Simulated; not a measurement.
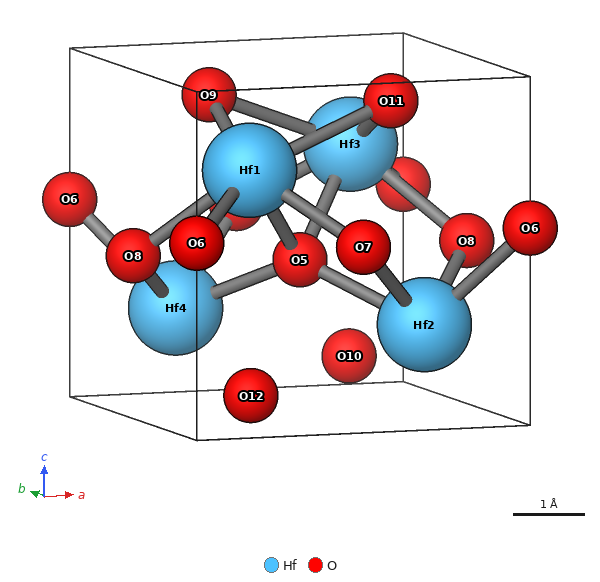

*The input geometry (ball-and-stick view of the cell of the calculation, seen slightly off an axis; atoms are numbered from 1 in the order of the input). An atom can appear more than once, as a periodic image.*

# HfO2: band-structure calculation (part 1 of 2)

The run: band-structure calculation of HfO2 (P2₁2₁2, 12 atoms in the cell). Method and program: DFT, HSE06, plane waves, PAW, no spin polarisation (unnamed code).

The structure derives from a Materials Project entry. The geometry comes from this level: r2SCAN. Figures and captions count atoms from 1; the log counts them from 0 in places.

## Output
```
Warning: output.stress: scf.convergence.dr2_threshold = 1e-7 eV (the SCF's general default) is looser than the 1.2e-9 eV advised for a printed stress (1e-10 eV for each atom of the cell: 12). What an SCF threshold leaves in a stress goes as its square root, and in the free energy as the threshold itself, and one threshold admits the most on a small cell: of the crystals measured, under no hybrid functional and no lock of the moments, on runs that ended without the residual-converged pass, on stresses that held no estimate of that error, the worst erred by over 100 MPa in a component at 1e-7 eV an atom and by under 5 at 1e-10. Set scf.convergence.dr2_threshold to 1.2e-9 eV or tighter. The threshold is an SCF's pass mark: one that does not reach it within its budget of iterations ends unconverged, or closes short of it on a stop that the run arms, and scf.convergence.dr2_threshold's page says what that costs each kind of run
Warning: output.stress: scf.exx.energy_threshold = 1e-6 eV is looser than the 1.2e-7 eV advised for a stress under a hybrid functional (1e-8 eV for each atom of the cell: 12). Every SCF of the exchange loop can meet its threshold on dr2 while the loop round them stops early: no threshold on dr2 bounds what that leaves in the stress. Set scf.exx.energy_threshold to 1.2e-7 eV or tighter. The threshold is the loop's pass mark: a loop that does not reach it within its budget of cycles ends unconverged, and scf.exx.energy_threshold's page has the law
scf.n_extra_bands = 7 over 76 filled bands (N_el = 152.0): the run solves 83 bands
Engine: dft, x86_64-unknown-linux-gnu
Pseudopotentials: kind: paw
Pseudopotential: Hf, paw, valence charge 26, recommended cutoff 420 eV (normal), Hf.paw
Pseudopotential: O, paw, valence charge 6, recommended cutoff 420 eV (normal), O.paw
Functional definition: HSE06
  parameter a = 0.25
  parameter omega = 0.11/bohr
  exchange = pbe_x - a*pbe_x_sr(omega) + a*exact_x_sr(omega)
  correlation = pbe_c
davidson cushion auto → on  (no smearing: the cushion is to keep the highest requested band from converging to the state above it; pin scf.eigensolver.cushion to override)
Crystal: 12 atoms, lattice volume = 130.375 Å³
Basis set: ecut = 420 eV, 2577 PW (Γ), exchange–correlation on 72×72×72 points (8 copies of the dense FFT grid, shifted against one another)
Bands: 83, of which v1, the nominal top of the filled ones, is band 76 counted from 1 (75 counted from 0)
Symmetry: 4 space group operations
Space group: P21212 (ITA 18), of the structure as read, at distance tolerance 5.1e-5 Å
k-points: 27 of 64 (time reversal used)
Non-local potential: Hf, projectors of the file, l = 0: 3, l = 1: 2, l = 2: 2, l = 3: 3
Non-local potential: O, projectors of the file, l = 0: 2, l = 1: 2, l = 2: 1
PAW form: soft (Blöchl's): semilocal exchange-correlation on the pseudo side does not see the compensation charge
PAW frozen core: Hf, regenerated for the run's functional, and the local potential with it (the file was generated under x = pbe(κ = 0.804, μ = 0.2195149727645171), c = pbe(β = 0.06672455060314922))
PAW frozen core: O, regenerated for the run's functional, and the local potential with it (the file was generated under x = pbe(κ = 0.804, μ = 0.2195149727645171), c = pbe(β = 0.06672455060314922))
PAW one-centre angular grid: Hf, 590 points (default); XC on 64 Gauss nodes
PAW one-centre angular grid: O, 110 points (default); XC on 96 Gauss nodes
Initial density: superposition of atomic densities (neutral atoms: chi_scale 0, normalization atom), corrected by the library's trained network
Initial wavefunctions: pseudopotential atomic-orbital guess
Functional: x = pbe(κ = 0.804, μ = 0.2195149727645171), c = pbe(β = 0.06672455060314922), warm-up for x = pbe(κ = 0.804, μ = 0.2195149727645171) + 0.25 (exact − pbe) at short range (hse, ω = 0.20786987370883472 Å⁻¹), c = pbe(β = 0.06672455060314922); HSE06 as pw.x's `hse` composes it (authors' and Libxc's form: `xc: wpbeh`)
SCF iter   1: F=—  HF=-67445.604721 eV  |F-HF|=—  |Δ(HF+E_count)|=         —  Δρ=3.60e-3  dr2=7.61e-3  ethr=1.77e-3  ⟨swp⟩=5.3  Hψ=9253  notcnv=0
preconditioner: auto → none  [insulator: Δε(μ)=4.172 eV  Ē_g=17.148 eV  n_scr=44 (ndim 8)  ℏωp=39.0 eV  f_vac=0.010]
SCF iter   2: F=—  HF=-67445.609039 eV  |F-HF|=—  |Δ(HF+E_count)|=   4.32e-3  Δρ=2.26e-3  dr2=4.18e-3  ethr=5.01e-6  ⟨swp⟩=4.2  Hψ=8257  notcnv=0
SCF iter   3: F=-67445.608562 eV  HF=-67445.608720 eV  |F-HF|=1.58e-4  |Δ(HF+E_count)|=   3.19e-4  Δρ=1.13e-3  dr2=8.61e-4  ethr=2.75e-6  ⟨swp⟩=3.0  Hψ=5831  notcnv=0
SCF 1 stopped early in 3 iterations: F = -67445.608562 eV  dr2 = 8.61e-4
  greatest PAW one-centre occupation: 0.999 electrons in one spin orbital (limit 2), on the Hf atom at site 3 (counted from 0), in its partial waves of l = 0
Initial density: handed on by an earlier stage of this run
Initial wavefunctions: those handed on with the density
Functional: x = pbe(κ = 0.804, μ = 0.2195149727645171) + 0.25 (exact − pbe) at short range (hse, ω = 0.20786987370883472 Å⁻¹), c = pbe(β = 0.06672455060314922); HSE06 as pw.x's `hse` composes it (authors' and Libxc's form: `xc: wpbeh`)
Exchange kernel: α = 0.2500, screened, ω = 0.2079 Å⁻¹, Wigner–Seitz truncation, v(0) = 1045.5201 eV·Å³, q-mesh 4×4×4, nearest image of the exchange supercell L = 19.83 Å, pair-density grid 30×32×30, without the augmentation charges, whose exchange is taken in its separable form by FFT convolution over the k-point mesh (sized by the pseudopotential files, 36×36×36 at the most), smooth part of the exact exchange by density-matrix convolution in up to 5.23 GiB of GPU memory as planned if the GPU has room (build and FFT work areas not counted)
Frozen-core exchange: fock
SCF iter   1: F=—  HF=-67446.488876 eV  |F-HF|=—  |Δ(HF+E_count)|=         —  Δρ=1.08e-2  dr2=1.60e-1  ethr=5.66e-6  ⟨swp⟩=6.0  Hψ=11750  notcnv=0
preconditioner: auto → none  [insulator: Δε(μ)=5.931 eV  Ē_g=20.567 eV  n_scr=44 (ndim 8)  ℏωp=39.0 eV  f_vac=0.009]
SCF iter   2: F=—  HF=-67446.280354 eV  |F-HF|=—  |Δ(HF+E_count)|=   2.09e-1  Δρ=7.44e-3  dr2=4.58e-2  ethr=5.66e-6  ⟨swp⟩=4.0  Hψ=8787  notcnv=0
SCF iter   3: F=—  HF=-67446.267852 eV  |F-HF|=—  |Δ(HF+E_count)|=   1.25e-2  Δρ=2.31e-3  dr2=1.17e-2  ethr=5.66e-6  ⟨swp⟩=4.0  Hψ=7479  notcnv=0
SCF iter   4: F=—  HF=-67446.351625 eV  |F-HF|=—  |Δ(HF+E_count)|=   8.38e-2  Δρ=2.35e-3  dr2=8.49e-3  ethr=2.47e-6  ⟨swp⟩=4.0  Hψ=8512  notcnv=0
SCF iter   5: F=—  HF=-67446.348269 eV  |F-HF|=—  |Δ(HF+E_count)|=   3.36e-3  Δρ=1.25e-3  dr2=1.73e-3  ethr=2.47e-6  ⟨swp⟩=4.0  Hψ=7081  notcnv=0
iter 6 solved again at ethr=1.76e-8 eV; its pass at ethr=1.03e-6 eV (dr2=2.68e-5 eV) is discarded
SCF iter   6: F=—  HF=-67446.347775 eV  |F-HF|=—  |Δ(HF+E_count)|=   4.95e-4  Δρ=2.19e-4  dr2=2.08e-4  ethr=1.76e-8  ⟨swp⟩=3.0  Hψ=11674  notcnv=0
SCF iter   7: F=—  HF=-67446.349569 eV  |F-HF|=—  |Δ(HF+E_count)|=   1.79e-3  Δρ=4.05e-4  dr2=2.50e-4  ethr=1.63e-8  ⟨swp⟩=4.9  Hψ=8808  notcnv=0
SCF iter   8: F=-67446.349482 eV  HF=-67446.349485 eV  |F-HF|=3.44e-6  |Δ(HF+E_count)|=   8.38e-5  Δρ=5.17e-5  dr2=6.80e-6  ethr=1.63e-8  ⟨swp⟩=4.0  Hψ=7139  notcnv=0
SCF 2 stopped early in 8 iterations: F = -67446.349482 eV  dr2 = 6.80e-6
  Residual-converged pass: ⟨swp⟩=3.9  Hψ=7152  notcnv=0  max |occ|·‖R‖ = 6.6e-6 eV (tolerance 6.7e-6 eV)  dr2=6.80e-6  dr2_onsite=6.39e-7  max |Δocc| = 0.0e0
  greatest PAW one-centre occupation: 1.002 electrons in one spin orbital (limit 2), on the Hf atom at site 3 (counted from 0), in its partial waves of l = 0
hybrid outer 1: dexx = +9.315e-2 eV, tail = 4.23e-3 eV
Exchange kernel: α = 0.2500, screened, ω = 0.2079 Å⁻¹, Wigner–Seitz truncation, v(0) = 1045.5201 eV·Å³, q-mesh 4×4×4, nearest image of the exchange supercell L = 19.83 Å, pair-density grid 30×32×30, without the augmentation charges, whose exchange is taken in its separable form by FFT convolution over the k-point mesh (sized by the pseudopotential files, 36×36×36 at the most), smooth part of the exact exchange by density-matrix convolution in up to 5.23 GiB of GPU memory as planned if the GPU has room (build and FFT work areas not counted)
Frozen-core exchange: fock
SCF iter   1: F=—  HF=-67446.346865 eV  |F-HF|=—  |Δ(HF+E_count)|=         —  Δρ=1.37e-4  dr2=1.21e-5  ethr=1.39e-5  ⟨swp⟩=2.1  Hψ=4943  notcnv=0
preconditioner: auto → none  [insulator: Δε(μ)=5.766 eV  Ē_g=20.318 eV  n_scr=44 (ndim 8)  ℏωp=39.0 eV  f_vac=0.013]
SCF iter   2: F=—  HF=-67446.346888 eV  |F-HF|=—  |Δ(HF+E_count)|=   2.29e-5  Δρ=5.64e-5  dr2=2.08e-6  ethr=7.04e-9  ⟨swp⟩=5.0  Hψ=8409  notcnv=0
SCF iter   3: F=—  HF=-67446.346888 eV  |F-HF|=—  |Δ(HF+E_count)|=   8.45e-9  Δρ=2.59e-5  dr2=2.85e-7  ethr=1.07e-9  ⟨swp⟩=3.0  Hψ=5685  notcnv=0
SCF iter   4: F=—  HF=-67446.346890 eV  |F-HF|=—  |Δ(HF+E_count)|=   1.28e-6  Δρ=1.41e-5  dr2=1.99e-7  ethr=1.09e-10  ⟨swp⟩=5.8  Hψ=7645  notcnv=0
SCF iter   5: F=—  HF=-67446.346889 eV  |F-HF|=—  |Δ(HF+E_count)|=   4.60e-8  Δρ=6.17e-6  dr2=4.54e-8  ethr=1.09e-10  ⟨swp⟩=4.0  Hψ=6103  notcnv=0
SCF iter   6: F=-67446.346889 eV  HF=-67446.346889 eV  |F-HF|=5.09e-10  |Δ(HF+E_count)|=   1.27e-8  Δρ=8.28e-7  dr2=1.72e-9  ethr=2.72e-11  ⟨swp⟩=3.3  Hψ=5732  notcnv=0
SCF 3 converged in 6 iterations: F = -67446.346889 eV  dr2 = 1.72e-9
  Residual-converged pass: ⟨swp⟩=3.0  Hψ=6723  notcnv=0  max |occ|·‖R‖ = 8.8e-7 eV (tolerance 1.1e-6 eV)  dr2=1.72e-9  dr2_onsite=1.71e-10  max |Δocc| = 0.0e0
  greatest PAW one-centre occupation: 1.003 electrons in one spin orbital (limit 2), on the Hf atom at site 3 (counted from 0), in its partial waves of l = 0
hybrid outer 2: dexx = +9.588e-6 eV, tail = 5.40e-7 eV, Δε = 8.41e-3 eV (about 2.93e-4 eV left of the loop's levels), ΔF = 5.48e-3 eV/Å (tail 1.74e-3)
Exchange kernel: α = 0.2500, screened, ω = 0.2079 Å⁻¹, Wigner–Seitz truncation, v(0) = 1045.5201 eV·Å³, q-mesh 4×4×4, nearest image of the exchange supercell L = 19.83 Å, pair-density grid 30×32×30, without the augmentation charges, whose exchange is taken in its separable form by FFT convolution over the k-point mesh (sized by the pseudopotential files, 36×36×36 at the most), smooth part of the exact exchange by density-matrix convolution in up to 5.23 GiB of GPU memory as planned if the GPU has room (build and FFT work areas not counted)
Frozen-core exchange: fock
SCF iter   1: F=—  HF=-67446.346889 eV  |F-HF|=—  |Δ(HF+E_count)|=         —  Δρ=7.35e-6  dr2=5.36e-8  ethr=1.78e-9  ⟨swp⟩=5.9  Hψ=5498  notcnv=0
preconditioner: auto → none  [insulator: Δε(μ)=5.767 eV  Ē_g=20.319 eV  n_scr=44 (ndim 8)  ℏωp=39.0 eV  f_vac=0.013]
SCF iter   2: F=-67446.346889 eV  HF=-67446.346889 eV  |F-HF|=6.26e-10  |Δ(HF+E_count)|=   1.40e-8  Δρ=2.05e-6  dr2=2.90e-9  ethr=3.36e-11  ⟨swp⟩=3.7  Hψ=6736  notcnv=0
SCF 4 converged in 2 iterations: F = -67446.346889 eV  dr2 = 2.90e-9
  Residual-converged pass: ⟨swp⟩=3.0  Hψ=5280  notcnv=0  max |occ|·‖R‖ = 1.8e-6 eV (tolerance 1.9e-6 eV)  dr2=2.92e-9  dr2_onsite=3.90e-10  max |Δocc| = 0.0e0
```

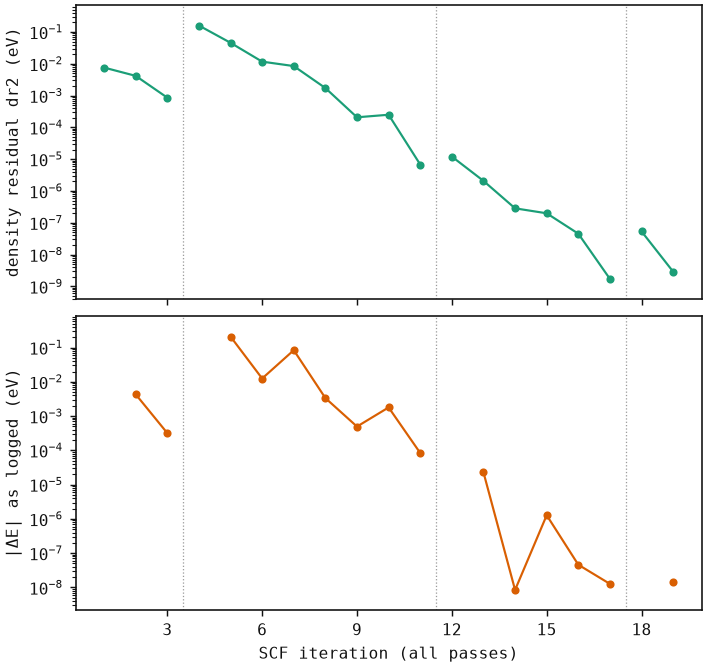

*Convergence of the self-consistent field: density residual dr2 and size of the energy change against the SCF iteration. The run starts with a semilocal functional; after that each stretch between dotted lines is one SCF of the hybrid functional between two exact rebuilds of the exchange operator by the outer loop. Early passes are stopped at a loose threshold.*

The passes take 3, 8, 6 and 2 iterations.

```
hybrid outer 3: dexx = +1.438e-8 eV, tail = 7.89e-9 eV, Δε = 1.49e-4 eV (about 2.64e-5 eV left of the loop's levels), ΔF = 1.43e-4 eV/Å (tail 3.73e-4)
the search or the solves at the SCF's close seem to have found levels that the self-consistency loop had missed (the run counts 1). By its estimate they hold under 1e-12 electrons; where the run keeps them, the occupations were computed again with them
NSCF: frozen V_eff on 8 k-points
hybrid SCF converged: 3 outer / 16 inner (+3 warm-up), last move |dexx| = 1.44e-8 eV, tail = 7.89e-9 eV
Stability not checked: this state was not tested for a lower state beside it, because the functional holds exact exchange (a hybrid, or Hartree-Fock), whose exchange loop this test does not read (fock_operator; see scf.lower_state_search)
Free energy (F): -67446.346889 eV
Frozen-core exchange: fock
Harris-Foulkes:  -67446.346889 eV  (|F-HF|=6.26e-10)
Internal energy: -67446.346889 eV  (E = F + TS)
E sigma→0 (E₀):  -67446.346889 eV
```

Cost: the HSE06 single point behind this (12 atoms in its input) needed 1.9 min on one NVIDIA H100 GPU, with 2 threads of AMD EPYC 7R13 (Zen 3). The host was shared, so the time is rough. The unnamed code was a development build.
